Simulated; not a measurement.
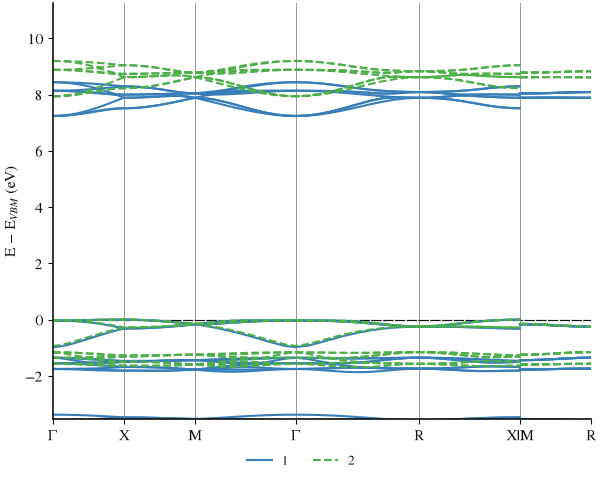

Band structures of N, space group Pa-3 (No. 205), 8 atoms in the cell (cubic a = 5.561 Å), by two methods on the same cell. Each is counted from its own valence-band top.

Question: Which curve is which? The methods: r2SCAN, PBEsol.

Answer: 1 is PBEsol; 2 is r2SCAN. PBEsol gives a gap of 7.24 eV along the path and r2SCAN gives a gap of 7.94 eV along the path.

Settings. PBEsol: built-in PAW, no spin polarisation, no spin-orbit coupling, 5×5×5 k mesh, 420 eV cutoff, Fermi-Dirac smearing of 0.05 eV. r2SCAN: built-in PAW, no spin polarisation, no spin-orbit coupling, 5×5×5 k mesh, 500 eV cutoff, Fermi-Dirac smearing of 0.05 eV.

The PAW data sets were made with another functional. LDA, GGA and most meta-GGA functionals understate gaps.

Wall time of the runs with 8 atoms in the input: PBEsol band structure, 5.5 s; r2SCAN band structure, 7.7 s. They ran on 4 threads of Arm Neoverse V1. This isn't a like-for-like benchmark. The hosts were shared, and the program was a development build.
